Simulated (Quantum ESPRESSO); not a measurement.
**A series of single points on MoS2**

System: MoS2 (R3m, 3 atoms in the cell).
Method: Kohn-Sham DFT of a periodic cell, PBEsol, GBRV 1.5 PBEsol, no spin polarisation (Quantum ESPRESSO 7.5).

The 7 runs differ only in the geometry, by an even scaling of the cell at fixed fractional positions. The structure derives from an entry of the Crystallography Open Database.

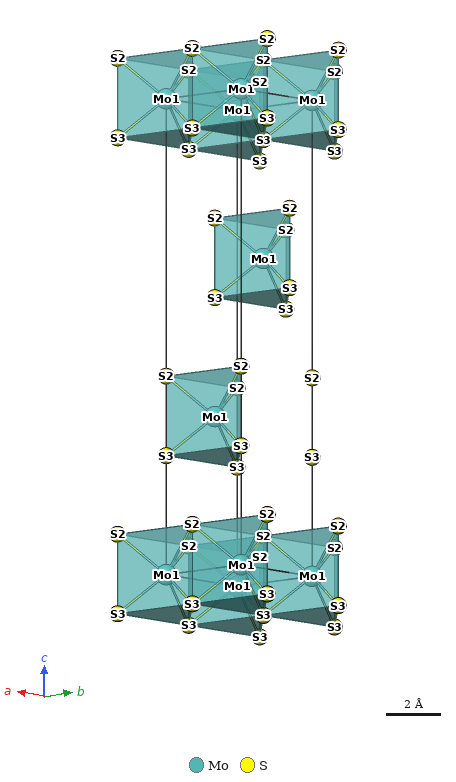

Figure 1. The structure of run 4 (polyhedral view of the cell 3 times as large as that of the calculation, set on its symmetry axes, seen at an oblique angle; polyhedra are completed across the faces of the cell; atoms are numbered from 1 in the order of the input).

### Input of run 4
```
&CONTROL
  calculation = 'scf'
  prefix = 'pwscf'
  outdir = './tmp'
  pseudo_dir = './pseudo'
  tstress = .true.
  disk_io = 'nowf'
/
&SYSTEM
  ibrav = 0
  nat = 3
  ntyp = 2
  ecutwfc = 45
  ecutrho = 360
  nbnd = 20
  occupations = 'smearing'
  smearing = 'fd'
  degauss = 0.00367493
/
&ELECTRONS
  conv_thr = 6d-10
  electron_maxstep = 120
  mixing_beta = 0.5
/
ATOMIC_SPECIES
Mo    95.9500 mo_pbesol_v1.uspp.F.UPF
S     32.0600 s_pbesol_v1.4.uspp.F.UPF
CELL_PARAMETERS angstrom
   1.5800000000    0.9122134253    6.1500000000
  -1.5800000000    0.9122134253    6.1500000000
   0.0000000000   -1.8244268506    6.1500000000
ATOMIC_POSITIONS crystal
Mo     0.0000000000    0.0000000000    0.0000000000
S      0.4170000000    0.4170000000    0.4170000000
S      0.2500000000    0.2500000000    0.2500000000
K_POINTS automatic
10 10 10 0 0 0
```

Command:
```bash
OMP_NUM_THREADS=1 mpirun -n 2 pw.x -nk 2 -in pw.in > pw.out
```

Run 5 differs from it as follows:
```diff
-   1.5800000000    0.9122134253    6.1500000000
-  -1.5800000000    0.9122134253    6.1500000000
-   0.0000000000   -1.8244268506    6.1500000000
+   1.5904638811    0.9182547499    6.1907296638
+  -1.5904638811    0.9182547499    6.1907296638
+   0.0000000000   -1.8365094997    6.1907296638
```

### Results, with one run withheld

```csv
run,volume per atom (Å³),"free energy per atom, from the lowest run given (meV)",pressure (GPa),gap on the mesh (eV)
1,16.664,35.70,11.03,0.85
2,17.019,15.54,6.96,0.87
3,17.373,3.93,3.30,0.89
4,17.728,0.00,0.01,0.91
5,18.083,?,?,?
6,18.437,12.11,−5.58,0.94
7,18.792,26.81,−7.95,0.95
```

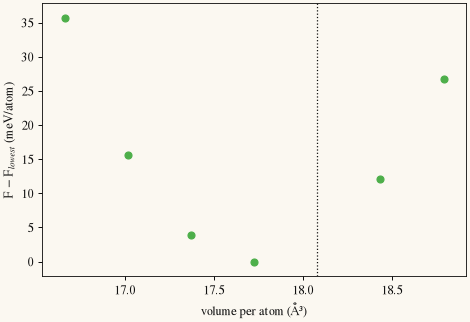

Figure 2. Free energy per atom of the runs given; the dotted line marks run 5.

Fit the runs given and predict run 5.

A cubic polynomial in V^(−2/3) (the Birch–Murnaghan form), fitted to the 6 runs given, misses them by at most 0.02 meV per atom. With x = V^(−2/3) − 0.14756 Å⁻², it reads F = 0.29581 + 1037.4 x + 8.9452e+05 x² + 1.2179e+06 x³ (meV per atom). At run 5 it gives 2.97 meV per atom, and the run itself gives 2.96. The slope of the fit gives a pressure −dF/dV of −2.79 GPa there, and the run prints −2.93 GPa. The two needn't agree exactly: the fit is approximate, and the printed stress carries an error of its own. The fit has its minimum at 17.747 Å³ per atom, where V d²F/dV² gives 155 GPa. Cell shape and fractional positions are held, so this is the stiffness under even scaling; the relaxed bulk modulus wasn't computed and can be far lower in a crystal of layers, chains or molecules like this one. The gap on the mesh goes, without turning, from 0.85 eV in run 1 to 0.95 eV in run 7; run 5 has 0.93 eV. These are gaps of this functional on this mesh, which can miss the band edges; they aren't the measured gap.

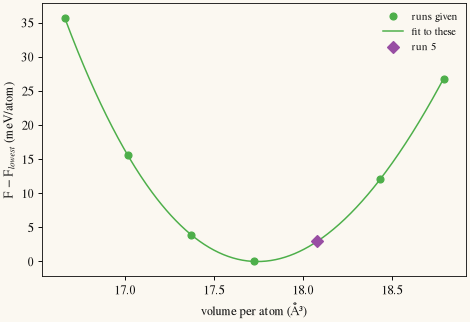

Figure 3. The fit and the withheld run.

### Some lines of the output (run 5)
```
[...]
     total energy              =    -187.54702756 Ry
     total energy              =    -187.54870086 Ry
     total energy              =    -187.57021581 Ry
     total energy              =    -187.57467965 Ry
     total energy              =    -187.57477242 Ry
     total energy              =    -187.57478336 Ry
     total energy              =    -187.57478503 Ry
     total energy              =    -187.57478537 Ry
     total energy              =    -187.57478542 Ry
     the Fermi energy is    11.1614 ev
!    total energy              =    -187.57478542 Ry
     The total energy is F=E-TS. E is the sum of the following terms:
     Computing stress (Cartesian axis) and pressure
          total   stress  (Ry/bohr**3)                   (kbar)     P=      -29.33
```

Cost: 7 timed runs behind this (PBEsol single point; inputs of 3 atoms) needed 2.2 to 2.5 min of wall time each (median 2.3 min), on 2 MPI ranks of Arm Neoverse V2. The hosts were shared, so the times are rough.
